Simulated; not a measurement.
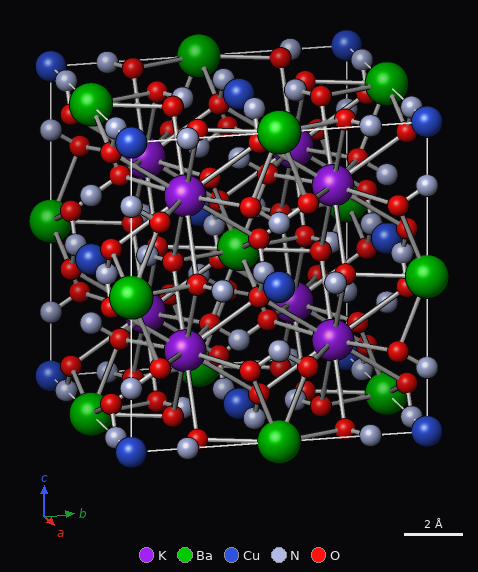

Crystalline K₂BaCuN₆O₁₂ (set up in Fmmm), before the relaxation. A ball-and-stick model of the conventional cell (4 times the calculation's cell), seen slightly off an axis. Lengths and directions refer to the drawn axes.

Level of theory: DFT, PBE, plane-wave PAW, default files, scalar-relativistic.

Input
```yaml
crystal:
  lattice:
    - [0.0, 5.364, 5.6095]
    - [5.3425, 0.0, 5.6095]
    - [5.3425, 5.364, 0.0]
  atoms:
    - { symbol: K, position: [0.75, 0.75, 0.75] }
    - { symbol: K, position: [0.25, 0.25, 0.25] }
    - { symbol: Ba, position: [0.5, 0.5, 0.5] }
    - { symbol: Cu, position: [0.0, 0.0, 0.0], spin: 1.0 }
    - { symbol: "N", position: [0.1908, 0.8092, 0.8092] }
    - { symbol: "N", position: [0.8092, 0.1908, 0.1908] }
    - { symbol: "N", position: [0.206, 0.206, 0.794] }
    - { symbol: "N", position: [0.794, 0.794, 0.206] }
    - { symbol: "N", position: [0.1909, 0.8091, 0.1909] }
    - { symbol: "N", position: [0.8091, 0.1909, 0.8091] }
    - { symbol: O, position: [0.3445, 0.8435, 0.6555] }
    - { symbol: O, position: [0.1565, 0.6555, 0.8435] }
    - { symbol: O, position: [0.8435, 0.3445, 0.1565] }
    - { symbol: O, position: [0.6555, 0.1565, 0.3445] }
    - { symbol: O, position: [0.362, 0.1666, 0.8334] }
    - { symbol: O, position: [0.638, 0.8334, 0.1666] }
    - { symbol: O, position: [0.1666, 0.362, 0.638] }
    - { symbol: O, position: [0.8334, 0.638, 0.362] }
    - { symbol: O, position: [0.3487, 0.6513, 0.1523] }
    - { symbol: O, position: [0.8477, 0.1523, 0.6513] }
    - { symbol: O, position: [0.6513, 0.3487, 0.8477] }
    - { symbol: O, position: [0.1523, 0.8477, 0.3487] }
magnetization:
  spin_polarized: true
kpoints:
  mp_grid: { grid: [4, 4, 4] }
scf:
  occupations: { method: fermi_dirac, width: 0.02 }
hamiltonian:
  xc: pbe
  pseudopotentials: { kind: paw }
output:
  forces: true
  stress: true
  populations: true
  efg:
    quadrupole_moments_barn: { K: 0.0603, Ba: 0.236, Cu: -0.22, "N": 0.02044, O: -0.02558 }
    contact_densities: true
relax:
  f_tol: 0.02
  max_steps: 60
```

Launched with:
```bash
dft run input.yaml --threads 4 --pin off --max-ram 8192MiB --backend cpu --events-out ev --progress --plain --runs-dir out
```

Q: Where does the relaxation end?

A: Over 3 geometry steps the energy falls by 11.6 meV per atom. Largest force component: 1.7 eV/Å at the start, 0.016 eV/Å at the end. The largest moves, 0.035 Å, are those of O15, O16, O17 and O18. O17 goes roughly along [0 −1 1]. By element the largest moves are O 0.035 Å, N 0.012 Å. K and Cu and Ba stay in place. The cell doesn't change. Near-neighbour distances that change, for instance: N7–O15 1.235 → 1.263 Å, N10–O20 1.229 → 1.253 Å, K1–O19 3.240 → 3.227 Å, K1–O15 3.135 → 3.123 Å. The space group stays Fmmm (No. 69).

Cost: the run behind this (22 atoms in its input) took 90 s on 4 threads of Arm Neoverse V1. The host was shared, and the program was a development build.
